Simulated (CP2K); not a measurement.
# Energy of GaAs along an even scaling of the cell

System: GaAs (F-43m, 2 atoms in the cell).
Method: Kohn-Sham DFT of a periodic cell, PBEsol, GTH-PBE with UZH-TZVP basis, no spin polarisation (CP2K 2026.2).

The 6 runs differ only in the geometry, by an even scaling of the cell at fixed fractional positions. The structure derives from an entry of the Crystallography Open Database.

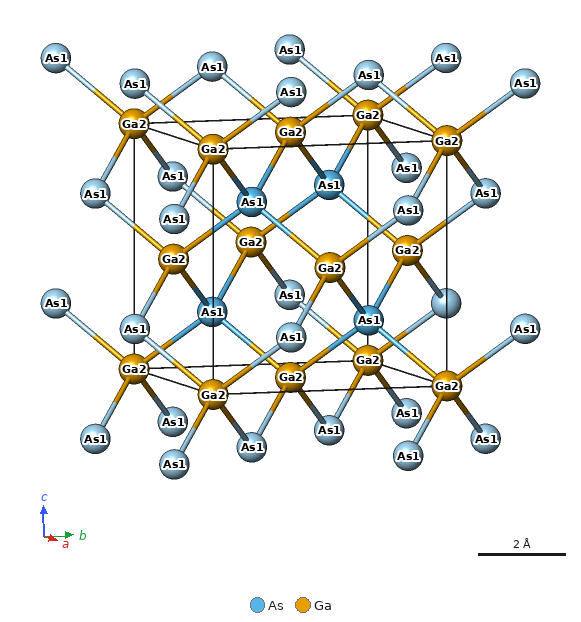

Figure 1. The structure of run 4 (ball-and-stick view of the cell 4 times as large as that of the calculation, set on its symmetry axes, seen slightly off an axis; neighbours outside the cell are drawn fainter; atoms are numbered from 1 in the order of the input).

**Input of run 4**
```
&GLOBAL
  PROJECT gaas_eos
  RUN_TYPE ENERGY_FORCE
  PRINT_LEVEL LOW
&END GLOBAL
&FORCE_EVAL
  METHOD QS
  STRESS_TENSOR ANALYTICAL
  &DFT
    BASIS_SET_FILE_NAME BASIS_MOLOPT_UZH
    POTENTIAL_FILE_NAME POTENTIAL_UZH
    WFN_RESTART_FILE_NAME previous-RESTART.kp
    &MGRID
      CUTOFF 450
      REL_CUTOFF 60
      NGRIDS 5
    &END MGRID
    &QS
      METHOD GPW
      EPS_DEFAULT 1.0E-10
    &END QS
    &KPOINTS
      SCHEME MONKHORST-PACK 8 8 8
      GAMMA_CENTERED T
      SYMMETRY T
      SYMMETRY_BACKEND SPGLIB
    &END KPOINTS
    &SCF
      SCF_GUESS RESTART
      EPS_SCF 1.0E-6
      MAX_SCF 100
      ADDED_MOS 10
      CHOLESKY OFF
      EPS_EIGVAL 1.0E-7
      &DIAGONALIZATION ON
        ALGORITHM STANDARD
      &END DIAGONALIZATION
      &MIXING ON
        METHOD BROYDEN_MIXING
        ALPHA 0.4
        BETA 1.5
        NBUFFER 8
      &END MIXING
      &SMEAR ON
        METHOD FERMI_DIRAC
        ELECTRONIC_TEMPERATURE [K] 580.226
      &END SMEAR
    &END SCF
    &XC
      &XC_FUNCTIONAL
        &GGA_X_PBE_SOL
        &END GGA_X_PBE_SOL
        &GGA_C_PBE_SOL
        &END GGA_C_PBE_SOL
      &END XC_FUNCTIONAL
    &END XC
    &PRINT
      &KPOINTS ON
      &END KPOINTS
      &MULLIKEN ON
      &END MULLIKEN
      &MO ON
        ENERGIES T
        OCCUPATION_NUMBERS T
        &EACH
          QS_SCF 0
        &END EACH
        ADD_LAST NUMERIC
      &END MO
    &END PRINT
  &END DFT
  &SUBSYS
    &CELL
      ABC 4.0242456758 4.0242456758 4.0242456758
      ALPHA_BETA_GAMMA 60.0000000000 60.0000000000 59.9999999999
      PERIODIC XYZ
    &END CELL
    &COORD
      As  6.0363685137 3.4850989863 2.4643371263
      Ga  0.0000000000 0.0000000000 0.0000000000
    &END COORD
    &KIND As
      BASIS_SET TZVP-MOLOPT-PBE-GTH-q5
      POTENTIAL GTH-PBE-q5
    &END KIND
    &KIND Ga
      BASIS_SET TZVP-MOLOPT-PBE-GTH-q13
      POTENTIAL GTH-PBE-q13
    &END KIND
    &PRINT
      &ATOMIC_COORDINATES ON
      &END ATOMIC_COORDINATES
      &CELL ON
      &END CELL
    &END PRINT
  &END SUBSYS
  &PRINT
    &FORCES ON
    &END FORCES
    &STRESS_TENSOR ON
    &END STRESS_TENSOR
  &END PRINT
&END FORCE_EVAL
```

Command:
```bash
OMP_NUM_THREADS=1 cp2k.psmp -i gaas_eos.inp -o gaas_eos.out
```

Run 5 has the same physical settings and fractional positions; its lattice vectors (Å) are:
```
   4.050378    0.000000    0.000000
   2.025189    3.507730    0.000000
   2.025189    1.169243    3.307120
```

**Results, with one run withheld**

| run | volume per atom (Å³) | free energy per atom, from the lowest run given (meV) | pressure (GPa) | gap on the mesh (eV) |
| --- | --- | --- | --- | --- |
| 1 | 21.234 | 38.05 | 6.98 | 0.84 |
| 2 | 21.686 | 21.20 | 5.01 | 0.68 |
| 3 | 22.138 | 9.61 | 3.25 | 0.53 |
| 4 | 23.041 | 0.00 | 0.28 | 0.23 |
| 5 | 23.493 | ? | ? | ? |
| 6 | 23.945 | 5.25 | −2.04 | 0.00 |

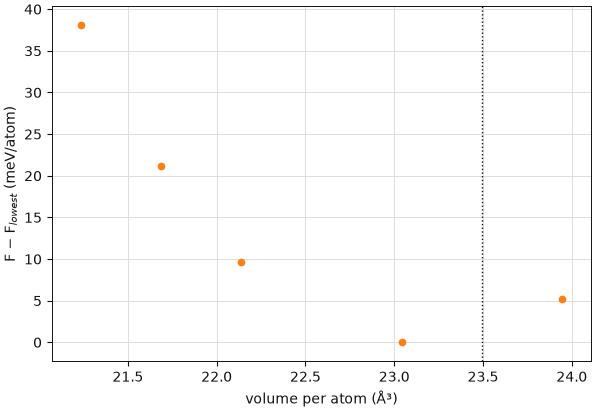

Figure 2. Free energy per atom of the runs given; the dotted line marks run 5.

What should run 5 give?

A cubic polynomial in V^(−2/3) (the Birch–Murnaghan form), fitted to the 5 runs given, misses them by under 0.01 meV per atom. With x = V^(−2/3) − 0.12594 Å⁻², it reads F = 5.4562 + 3990.7 x + 7.2573e+05 x² + 2.8226e+06 x³ (meV per atom). At run 5 it gives 0.97 meV per atom, and the run itself gives 0.99. The slope of the fit gives a pressure −dF/dV of −0.95 GPa there, and the run prints −0.95 GPa. The fit has its minimum at 23.141 Å³ per atom, where V d²F/dV² gives 65.5 GPa: the bulk modulus at this level, since symmetry fixes the shape and the positions. The gap on the mesh goes, without turning, from 0.84 eV in run 1 to 0.00 eV in run 6; run 5 has 0.09 eV. These are gaps of this functional on this mesh, which can miss the band edges; they aren't the measured gap.

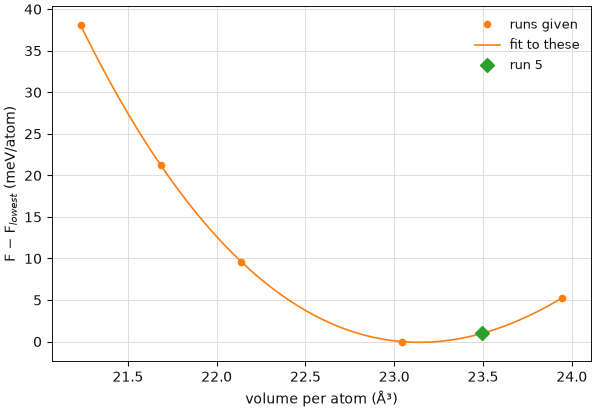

Figure 3. The fit and the withheld run.

**Some lines of the output (run 5)**
```
[...]
 CELL_REF| Volume [angstrom^3]:                                        46.986341
                        Smear method:                                FERMI_DIRAC
  Step     Update method      Time    Convergence         Total energy    Change
  Fermi energy:                                                 0.14628686418467
  Total energy:                                               -80.75460902553316
  Total energy (extrapolated to T->0):                        -80.75460114179384
 MO| E(Fermi):            0.146287 a.u.          3.980668 eV
 MO| Band gap:            0.145518 a.u.          3.959755 eV
 MO| Band gap:            0.136266 a.u.          3.707989 eV
 MO| Band gap:            0.148141 a.u.          4.031113 eV
 MO| Band gap:            0.148224 a.u.          4.033378 eV
 MO| Band gap:            0.181392 a.u.          4.935917 eV
 MO| Band gap:            0.199860 a.u.          5.438479 eV
 MO| Band gap:            0.199205 a.u.          5.420647 eV
```

Cost: 6 timed runs behind this (PBEsol single point; inputs of 2 atoms) took 34 to 51 s of wall time each (median 36 s), on one thread of Arm Neoverse V1. The hosts were shared with other jobs, which can slow a run.
